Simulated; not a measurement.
C25H3: geometry relaxation (part 1 of 3)

- system: C25H3 (slab, 28 atoms in the cell)
- method: DFT PBE+D3(BJ), scalar-relativistic, plane waves, PAW, no spin polarisation

The structure derives from an entry of the Crystallography Open Database. The input holds or restrains some coordinates. It belongs to a series of runs on one base structure; here: CH3 put at a hollow C-C site.

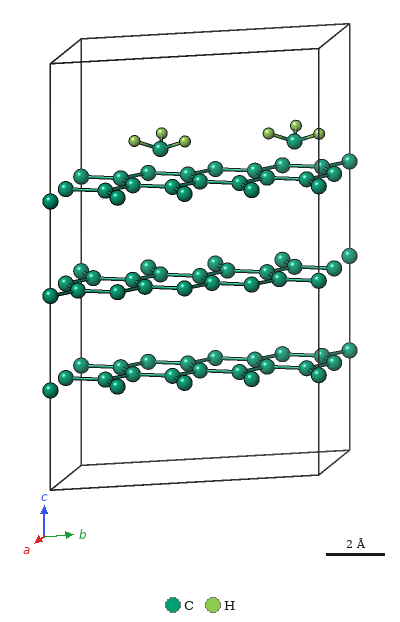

Figure 1. The input geometry (ball-and-stick view of the 1 × 2 repeat of the cell, with the vacuum cut short, seen slightly off an axis). An atom can appear more than once, as a periodic image.

**Summary**

| quantity | value |
| --- | --- |
| outcome | converged under the restraints of the input |
| electrons treated | 103 |
| free energy | −6322.5023 eV |
| work function, top face | 4.82 eV |
| work function, bottom face | 4.27 eV |
| Fermi energy | 0.214 eV |
| gap on the k-point mesh | none (metallic) |
| final volume | 549.60 Å³ |
| work function (upper face) | 4.82 eV |
| largest force (length of the vector) at the end, held atoms and coordinates included | 0.020 eV/Å |
| hardware | 4 threads of Intel Xeon @ 2.90GHz (Ice Lake), 64 GiB of memory available, shared host |
| wall time | 3 min (CPU time 11 min) |
| peak memory | 1.3 GiB |

**Notes**

Warnings of the run: the exchange-correlation potential is rough where the density is thin.

**Input**
```yaml
crystal:
  lattice:
    - [4.9299593294, 0.0, 0.0]
    - [-2.4649796647, 4.2694700189, 0.0]
    - [0.0, 0.0, 26.111234713]
  atoms:
    - { symbol: C, position: [0.0, 0.0, 0.3255303829] }
    - { symbol: C, position: [0.0, 0.5, 0.3255303829] }
    - { symbol: C, position: [0.5, 0.0, 0.3255303829] }
    - { symbol: C, position: [0.5, 0.5, 0.3255303829] }
    - { symbol: C, position: [0.1666666667, 0.3333333333, 0.3255303739] }
    - { symbol: C, position: [0.1666666667, 0.8333333333, 0.3255303739] }
    - { symbol: C, position: [0.6666666667, 0.3333333333, 0.3255303739] }
    - { symbol: C, position: [0.6666666667, 0.8333333333, 0.3255303739] }
    - { symbol: C, position: [0.0, 0.0, 0.4545635864] }
    - { symbol: C, position: [0.0, 0.5, 0.4545635864] }
    - { symbol: C, position: [0.5, 0.0, 0.4545635864] }
    - { symbol: C, position: [0.5, 0.5, 0.4545635864] }
    - { symbol: C, position: [0.3333333333, 0.1666666667, 0.4545635773] }
    - { symbol: C, position: [0.3333333333, 0.6666666667, 0.4545635773] }
    - { symbol: C, position: [0.8333333333, 0.1666666667, 0.4545635773] }
    - { symbol: C, position: [0.8333333333, 0.6666666667, 0.4545635773] }
    - { symbol: C, position: [0.0, 0.0, 0.5835967898] }
    - { symbol: C, position: [0.0, 0.5, 0.5835967898] }
    - { symbol: C, position: [0.5, 0.0, 0.5835967898] }
    - { symbol: C, position: [0.5, 0.5, 0.5835967898] }
    - { symbol: C, position: [0.1666666667, 0.3333333333, 0.5835967808] }
    - { symbol: C, position: [0.1666666667, 0.8333333333, 0.5835967808] }
    - { symbol: C, position: [0.6666666667, 0.3333333333, 0.5835967808] }
    - { symbol: C, position: [0.6666666667, 0.8333333333, 0.5835967808] }
    - { symbol: C, position: [0.3333333333, 0.6666666667, 0.62572425] }
    - { symbol: H, position: [0.374955975, 0.4828654657, 0.6400017041] }
    - { symbol: H, position: [0.5171345343, 0.8920905092, 0.6400017041] }
    - { symbol: H, position: [0.1079094908, 0.625044025, 0.6400017041] }
basis:
  ecutwfc: 420
kpoints:
  mp_grid: { grid: [6, 6, 1] }
hamiltonian:
  xc: pbe
  dispersion: d3bj
scf:
  occupations: { method: gaussian, width: 0.1 }
output:
  forces: true
  eigenvalues: true
  write_density: true
  write_potential: true
  elf: true
  volumetric_format: npy
relax:
  adjacent_minimum: "off"
  f_tol: 0.03
  max_steps: 70
  constraints: [{ sites: [0, 1, 2, 3, 4, 5, 6, 7] }]
efield:
  axis: 3
  dipole_correction: true
  ramp_width: 0.04
```

Command:
```bash
dft run input.yaml --threads 4 --pin off --max-ram 10240MiB --backend cpu --events-out ev --progress --plain --runs-dir out
```

**Log**
```
Engine: dft, x86_64-unknown-linux-gnu
Pseudopotentials: kind: paw
Pseudopotential: C, paw, valence charge 4, recommended cutoff 420 eV (normal), C.paw
Pseudopotential: H, paw, valence charge 1, recommended cutoff 420 eV (normal), H.paw
Functional definition: PBE
  parameter kappa = 0.804
  parameter beta = 0.06672455060314922
  exchange = pbe_x(kappa = kappa, mu = beta*pi^2/3)
  correlation = pbe_c(beta = beta)
Crystal: 28 atoms, lattice volume = 549.597 Å³
Basis set: ecut = 420 eV, 10785 PW (Γ), exchange–correlation on 72×72×360 points (8 copies of the dense FFT grid, shifted against one another)
Bands: 80, of which v1, the nominal top of the filled ones, is band 52 counted from 1 (51 counted from 0)
Symmetry: 3 space group operations
Space group: P3 (ITA 143), of the structure as read, at distance tolerance 8.2e-5 Å
k-points: 8 of 36 (time reversal used)
Non-local potential: C, projectors of the file, l = 0: 2, l = 1: 2, l = 2: 1
Non-local potential: H, projectors of the file, l = 0: 2, l = 1: 1
PAW form: soft (Blöchl's): semilocal exchange-correlation on the pseudo side does not see the compensation charge
PAW one-centre angular grid: C, 110 points (default); XC on 64 Gauss nodes
PAW one-centre angular grid: H, 110 points (default); XC on 64 Gauss nodes
Initial density: superposition of atomic densities (neutral atoms: chi_scale 0, normalization atom), corrected by the library's trained network
Initial wavefunctions: pseudopotential atomic-orbital guess
Functional: x = pbe(κ = 0.804, μ = 0.2195149727645171), c = pbe(β = 0.06672455060314922)
SCF iter   1: F=—  HF=-6310.303907 eV  |F-HF|=—  |Δ(HF+E_count)|=         —  Δρ=1.41e-2  dr2=3.01e0  ethr=1.77e-3  p=-0.114 e·Å  D=-3.76e-2 V/Å  ΔV_dip=0.98 eV  dr2_dipole=8.32e-1  V_vac-E_F(+/−)=4.47/3.48 eV  ⟨swp⟩=12.5  Hψ=4643  notcnv=0  defer=82
efield: sawtooth ramp at fractional position 0.9628 (placed from the atoms, in the widest stretch of the axis that holds none; the zero of the levels goes with the place), width 0.0400; the density the first Hamiltonian is built on has a dipole p = -0.114 e·Å; the dipole correction subtracts the counter field D = -3.76e-2 V/Å, which shifts the + side's vacuum level by +0.98 eV against the − side's; the planar-averaged density in the ramp window peaks in size at 1.7e-5 e/Å³
preconditioner: auto → LDOS  [insulator: Δε(μ)=0.175 eV  Ē_g=15.167 eV  σ=0.100 eV  W_gap=0.78  n_scr=94 (ndim 8)  ℏωp=16.1 eV  f_vac=0.572  D(μ)=2.76/eV (n_scr^D=6)  ε∞_Penn≈2.1  β→1.0]
SCF iter   2: F=—  HF=-6309.999829 eV  |F-HF|=—  |Δ(HF+E_count)|=   3.04e-1  Δρ=8.95e-3  dr2=1.06e0  ethr=1.77e-3  p=0.057 e·Å  D=1.87e-2 V/Å  ΔV_dip=-0.49 eV  dr2_dipole=1.80e-1  V_vac-E_F(+/−)=3.20/3.69 eV  ⟨swp⟩=3.5  Hψ=1268  notcnv=0  defer=146
SCF iter   3: F=—  HF=-6312.686884 eV  |F-HF|=—  |Δ(HF+E_count)|=    2.69e0  Δρ=2.90e-2  dr2=1.15e2  ethr=1.02e-3  p=0.546 e·Å  D=1.80e-1 V/Å  ΔV_dip=-4.70 eV  dr2_dipole=5.18e1  V_vac-E_F(+/−)=2.45/7.15 eV  ⟨swp⟩=4.1  Hψ=1538  notcnv=0  defer=169  recentre
SCF iter   4: F=—  HF=-6309.831122 eV  |F-HF|=—  |Δ(HF+E_count)|=    2.86e0  Δρ=2.83e-3  dr2=4.91e-1  ethr=1.02e-3  p=0.054 e·Å  D=1.77e-2 V/Å  ΔV_dip=-0.46 eV  dr2_dipole=2.01e-1  V_vac-E_F(+/−)=3.43/3.89 eV  ⟨swp⟩=3.0  Hψ=1047  notcnv=0  defer=163
SCF iter   5: F=—  HF=-6309.779893 eV  |F-HF|=—  |Δ(HF+E_count)|=   5.12e-2  Δρ=8.88e-4  dr2=3.93e-2  ethr=4.77e-4  p=0.114 e·Å  D=3.74e-2 V/Å  ΔV_dip=-0.98 eV  dr2_dipole=1.48e-2  V_vac-E_F(+/−)=3.19/4.16 eV  ⟨swp⟩=2.6  Hψ=758  notcnv=0  defer=158
SCF iter   6: F=—  HF=-6309.777481 eV  |F-HF|=—  |Δ(HF+E_count)|=   2.41e-3  Δρ=4.88e-4  dr2=1.33e-2  ethr=3.81e-5  p=0.121 e·Å  D=3.99e-2 V/Å  ΔV_dip=-1.04 eV  dr2_dipole=5.12e-3  V_vac-E_F(+/−)=3.20/4.24 eV  ⟨swp⟩=1.2  Hψ=602  notcnv=0  defer=159
SCF iter   7: F=—  HF=-6309.777606 eV  |F-HF|=—  |Δ(HF+E_count)|=   1.25e-4  Δρ=5.21e-4  dr2=1.55e-2  ethr=1.29e-5  p=0.130 e·Å  D=4.28e-2 V/Å  ΔV_dip=-1.12 eV  dr2_dipole=6.49e-3  V_vac-E_F(+/−)=3.18/4.30 eV  ⟨swp⟩=1.5  Hψ=493  notcnv=0  defer=159
SCF iter   8: F=—  HF=-6309.776996 eV  |F-HF|=—  |Δ(HF+E_count)|=   6.10e-4  Δρ=1.67e-4  dr2=4.04e-4  ethr=1.29e-5  p=0.126 e·Å  D=4.15e-2 V/Å  ΔV_dip=-1.08 eV  dr2_dipole=1.39e-4  V_vac-E_F(+/−)=3.19/4.28 eV  ⟨swp⟩=1.2  Hψ=472  notcnv=0  defer=159
SCF iter   9: F=—  HF=-6309.776945 eV  |F-HF|=—  |Δ(HF+E_count)|=   5.10e-5  Δρ=9.46e-5  dr2=2.12e-4  ethr=3.92e-7  p=0.125 e·Å  D=4.11e-2 V/Å  ΔV_dip=-1.07 eV  dr2_dipole=6.50e-5  V_vac-E_F(+/−)=3.20/4.27 eV  ⟨swp⟩=2.0  Hψ=769  notcnv=0  defer=159
SCF iter  10: F=—  HF=-6309.776944 eV  |F-HF|=—  |Δ(HF+E_count)|=   5.28e-7  Δρ=3.98e-5  dr2=7.24e-5  ethr=2.06e-7  p=0.126 e·Å  D=4.13e-2 V/Å  ΔV_dip=-1.08 eV  dr2_dipole=3.23e-5  V_vac-E_F(+/−)=3.20/4.27 eV  ⟨swp⟩=1.0  Hψ=470  notcnv=0  defer=159
SCF iter  11: F=-6309.776918 eV  HF=-6309.776944 eV  |F-HF|=2.51e-5  |Δ(HF+E_count)|=   7.36e-7  Δρ=2.31e-5  dr2=1.99e-5  ethr=2.18e-8  p=0.125 e·Å  D=4.13e-2 V/Å  ΔV_dip=-1.08 eV  dr2_dipole=8.46e-6  V_vac-E_F(+/−)=3.20/4.27 eV  ⟨swp⟩=36.0  Hψ=7837  notcnv=0
SCF 1 converged in 11 iterations: F = -6309.776918 eV  dr2 = 1.99e-5
  greatest PAW one-centre occupation: 0.680 electrons in one spin orbital (limit 2), on the C atom at site 19 (counted from 0), in its partial waves of l = 0
relax step   1: F+E_penalty+E_count = -6309.77691850 eV  Δ(F+E_penalty+E_count) = +0.000e0 eV  max|allowed force component| = 1.447e1 eV/Å  Δτ_max = 0.0000 Å  (11 SCF iters, dr2 threshold 2.25e-5 eV, accepted)
Initial density: handed on by an earlier stage of this run
Initial wavefunctions: those handed on with the density
iter 1 solved again at ethr=1.27e-3 eV; its pass at ethr=3.10e-3 eV (dr2=1.30e0 eV) is discarded
SCF iter   1: F=—  HF=-6316.325391 eV  |F-HF|=—  |Δ(HF+E_count)|=         —  Δρ=1.83e-2  dr2=1.31e0  ethr=1.27e-3  p=0.125 e·Å  D=4.13e-2 V/Å  ΔV_dip=-1.08 eV  dr2_dipole=3.78e-2  V_vac-E_F(+/−)=3.30/4.37 eV  ⟨swp⟩=1.0  Hψ=2769  notcnv=0  defer=137
efield: sawtooth ramp at fractional position 0.9628 (handed on by an earlier solve), width 0.0400; the density the first Hamiltonian is built on has a dipole p = 0.125 e·Å; the dipole correction subtracts the counter field D = 4.13e-2 V/Å, which shifts the + side's vacuum level by -1.08 eV against the − side's; the planar-averaged density in the ramp window peaks in size at 1.2e-6 e/Å³
preconditioner: auto → LDOS  [insulator: Δε(μ)=0.148 eV  Ē_g=14.754 eV  σ=0.100 eV  W_gap=0.57  n_scr=94 (ndim 8)  ℏωp=16.1 eV  f_vac=0.573  D(μ)=5.03/eV (n_scr^D=10)  ε∞_Penn≈2.2  β→1.0]
SCF iter   2: F=—  HF=-6316.017890 eV  |F-HF|=—  |Δ(HF+E_count)|=   3.08e-1  Δρ=6.69e-3  dr2=3.26e-1  ethr=1.27e-3  p=0.106 e·Å  D=3.49e-2 V/Å  ΔV_dip=-0.91 eV  dr2_dipole=2.69e-5  V_vac-E_F(+/−)=3.33/4.24 eV  ⟨swp⟩=3.0  Hψ=962  notcnv=0  defer=137
SCF iter   3: F=—  HF=-6315.960026 eV  |F-HF|=—  |Δ(HF+E_count)|=   5.79e-2  Δρ=2.30e-3  dr2=2.92e-2  ethr=3.17e-4  p=0.106 e·Å  D=3.49e-2 V/Å  ΔV_dip=-0.91 eV  dr2_dipole=1.02e-6  V_vac-E_F(+/−)=3.38/4.29 eV  ⟨swp⟩=2.1  Hψ=1113  notcnv=0  defer=157
SCF iter   4: F=—  HF=-6315.956857 eV  |F-HF|=—  |Δ(HF+E_count)|=   3.17e-3  Δρ=1.11e-3  dr2=9.55e-3  ethr=2.83e-5  p=0.101 e·Å  D=3.32e-2 V/Å  ΔV_dip=-0.87 eV  dr2_dipole=1.77e-4  V_vac-E_F(+/−)=3.42/4.28 eV  ⟨swp⟩=2.0  Hψ=844  notcnv=0  defer=157
SCF iter   5: F=—  HF=-6315.955913 eV  |F-HF|=—  |Δ(HF+E_count)|=   9.43e-4  Δρ=5.64e-4  dr2=2.10e-3  ethr=9.27e-6  p=0.096 e·Å  D=3.15e-2 V/Å  ΔV_dip=-0.82 eV  dr2_dipole=3.85e-6  V_vac-E_F(+/−)=3.46/4.28 eV  ⟨swp⟩=2.0  Hψ=832  notcnv=0  defer=157
SCF iter   6: F=—  HF=-6315.955646 eV  |F-HF|=—  |Δ(HF+E_count)|=   2.68e-4  Δρ=2.63e-4  dr2=4.79e-4  ethr=2.04e-6  p=0.094 e·Å  D=3.11e-2 V/Å  ΔV_dip=-0.81 eV  dr2_dipole=2.42e-5  V_vac-E_F(+/−)=3.49/4.30 eV  ⟨swp⟩=2.0  Hψ=954  notcnv=0  defer=150
SCF iter   7: F=—  HF=-6315.955613 eV  |F-HF|=—  |Δ(HF+E_count)|=   3.26e-5  Δρ=1.23e-4  dr2=1.23e-4  ethr=4.65e-7  p=0.092 e·Å  D=3.03e-2 V/Å  ΔV_dip=-0.79 eV  dr2_dipole=5.97e-6  V_vac-E_F(+/−)=3.50/4.29 eV  ⟨swp⟩=2.0  Hψ=865  notcnv=0  defer=150
SCF iter   8: F=-6315.955608 eV  HF=-6315.955610 eV  |F-HF|=1.49e-6  |Δ(HF+E_count)|=   3.30e-6  Δρ=3.78e-5  dr2=1.35e-5  ethr=9.71e-8  p=0.091 e·Å  D=3.00e-2 V/Å  ΔV_dip=-0.78 eV  dr2_dipole=4.43e-8  V_vac-E_F(+/−)=3.51/4.29 eV  ⟨swp⟩=27.1  Hψ=7376  notcnv=0
SCF 2 converged in 8 iterations: F = -6315.955608 eV  dr2 = 1.35e-5
  greatest PAW one-centre occupation: 0.677 electrons in one spin orbital (limit 2), on the C atom at site 19 (counted from 0), in its partial waves of l = 0
relax step   2: F+E_penalty+E_count = -6315.95560822 eV  Δ(F+E_penalty+E_count) = -6.179e0 eV  max|allowed force component| = 1.130e1 eV/Å  Δτ_max = 0.1951 Å  (8 SCF iters, dr2 threshold 1.00e-4 eV, accepted)
[... from here on the SCF iterations and repeated set-up lines of each step are left out, up to the last step ...]
SCF 3 converged in 8 iterations: F = -6319.032479 eV  dr2 = 3.96e-5
relax step   3: F+E_penalty+E_count = -6319.03247904 eV  Δ(F+E_penalty+E_count) = -3.077e0 eV  max|allowed force component| = 6.407e0 eV/Å  Δτ_max = 0.1948 Å  (8 SCF iters, dr2 threshold 1.00e-4 eV, accepted)
SCF 4 converged in 7 iterations: F = -6320.437540 eV  dr2 = 1.67e-5
relax step   4: F+E_penalty+E_count = -6320.43753964 eV  Δ(F+E_penalty+E_count) = -1.405e0 eV  max|allowed force component| = 4.030e0 eV/Å  Δτ_max = 0.2000 Å  (7 SCF iters, dr2 threshold 1.00e-4 eV, accepted)
SCF 5 converged in 8 iterations: F = -6321.322467 eV  dr2 = 1.04e-5
relax step   5: F+E_penalty+E_count = -6321.32246730 eV  Δ(F+E_penalty+E_count) = -8.849e-1 eV  max|allowed force component| = 1.758e0 eV/Å  Δτ_max = 0.1949 Å  (8 SCF iters, dr2 threshold 1.00e-4 eV, accepted)
SCF 6 converged in 12 iterations: F = -6321.897850 eV  dr2 = 2.07e-5
relax step   6: F+E_penalty+E_count = -6321.89784953 eV  Δ(F+E_penalty+E_count) = -5.754e-1 eV  max|allowed force component| = 7.725e-1 eV/Å  Δτ_max = 0.1946 Å  (12 SCF iters, dr2 threshold 1.00e-4 eV, accepted)
SCF 7 converged in 16 iterations: F = -6322.213362 eV  dr2 = 1.44e-5
relax step   7: F+E_penalty+E_count = -6322.21336240 eV  Δ(F+E_penalty+E_count) = -3.155e-1 eV  max|allowed force component| = 4.138e-1 eV/Å  Δτ_max = 0.1977 Å  (16 SCF iters, dr2 threshold 1.00e-4 eV, accepted)
SCF 8 converged in 13 iterations: F = -6322.359339 eV  dr2 = 2.67e-5
relax step   8: F+E_penalty+E_count = -6322.35933928 eV  Δ(F+E_penalty+E_count) = -1.460e-1 eV  max|allowed force component| = 3.759e-1 eV/Å  Δτ_max = 0.2000 Å  (13 SCF iters, dr2 threshold 3.31e-5 eV, accepted)
SCF 9 converged in 7 iterations: F = -6322.434224 eV  dr2 = 1.84e-5
relax step   9: F+E_penalty+E_count = -6322.43422402 eV  Δ(F+E_penalty+E_count) = -7.488e-2 eV  max|allowed force component| = 2.531e-1 eV/Å  Δτ_max = 0.2000 Å  (7 SCF iters, dr2 threshold 4.05e-5 eV, accepted)
SCF 10 converged in 7 iterations: F = -6322.472904 eV  dr2 = 2.65e-5
relax step  10: F+E_penalty+E_count = -6322.47290358 eV  Δ(F+E_penalty+E_count) = -3.868e-2 eV  max|allowed force component| = 9.300e-2 eV/Å  Δτ_max = 0.2000 Å  (7 SCF iters, dr2 threshold 2.91e-5 eV, accepted)
SCF 11 converged in 11 iterations: F = -6322.485310 eV  dr2 = 8.09e-7
relax step  11: F+E_penalty+E_count = -6322.48530988 eV  Δ(F+E_penalty+E_count) = -1.241e-2 eV  max|allowed force component| = 1.310e-1 eV/Å  Δτ_max = 0.1901 Å  (11 SCF iters, dr2 threshold 1.17e-6 eV, accepted)
SCF 12 converged in 10 iterations: F = -6322.481036 eV  dr2 = 1.17e-6
relax step  12: F+E_penalty+E_count = -6322.48103552 eV  Δ(F+E_penalty+E_count) = +4.274e-3 eV  max|allowed force component| = 4.120e-1 eV/Å  Δτ_max = 0.1921 Å  (10 SCF iters, dr2 threshold 2.32e-6 eV, rejected (line search))
SCF 13 converged in 11 iterations: F = -6322.495702 eV  dr2 = 5.40e-8
relax step  13: F+E_penalty+E_count = -6322.49570248 eV  Δ(F+E_penalty+E_count) = -1.039e-2 eV  max|allowed force component| = 6.394e-2 eV/Å  Δτ_max = 0.0923 Å  (11 SCF iters, accepted)
SCF 14 converged in 10 iterations: F = -6322.499616 eV  dr2 = 7.57e-8
relax step  14: F+E_penalty+E_count = -6322.49961608 eV  Δ(F+E_penalty+E_count) = -3.914e-3 eV  max|allowed force component| = 1.816e-1 eV/Å  Δτ_max = 0.0977 Å  (10 SCF iters, dr2 threshold 9.74e-7 eV, accepted)
SCF 15 converged in 6 iterations: F = -6322.500958 eV  dr2 = 6.95e-6
relax step  15: F+E_penalty+E_count = -6322.50095778 eV  Δ(F+E_penalty+E_count) = -1.342e-3 eV  max|allowed force component| = 1.168e-1 eV/Å  Δτ_max = 0.0847 Å  (6 SCF iters, dr2 threshold 7.86e-6 eV, accepted)
SCF 16 converged in 9 iterations: F = -6322.501704 eV  dr2 = 1.72e-7
relax step  16: F+E_penalty+E_count = -6322.50170429 eV  Δ(F+E_penalty+E_count) = -7.465e-4 eV  max|allowed force component| = 1.236e-1 eV/Å  Δτ_max = 0.0440 Å  (9 SCF iters, dr2 threshold 5.65e-6 eV, accepted)
SCF 17 converged in 5 iterations: F = -6322.501860 eV  dr2 = 5.35e-6
relax step  17: F+E_penalty+E_count = -6322.50186014 eV  Δ(F+E_penalty+E_count) = -1.559e-4 eV  max|allowed force component| = 1.014e-1 eV/Å  Δτ_max = 0.0130 Å  (5 SCF iters, dr2 threshold 6.32e-6 eV, accepted)
SCF 18 converged in 4 iterations: F = -6322.501967 eV  dr2 = 1.72e-6
relax step  18: F+E_penalty+E_count = -6322.50196700 eV  Δ(F+E_penalty+E_count) = -1.069e-4 eV  max|allowed force component| = 8.727e-2 eV/Å  Δτ_max = 0.0031 Å  (4 SCF iters, dr2 threshold 6.91e-6 eV, accepted)
SCF 19 converged in 8 iterations: F = -6322.502274 eV  dr2 = 1.86e-7
relax step  19: F+E_penalty+E_count = -6322.50227354 eV  Δ(F+E_penalty+E_count) = -3.065e-4 eV  max|allowed force component| = 4.043e-2 eV/Å  Δτ_max = 0.0083 Å  (8 SCF iters, dr2 threshold 5.12e-6 eV, accepted)
```
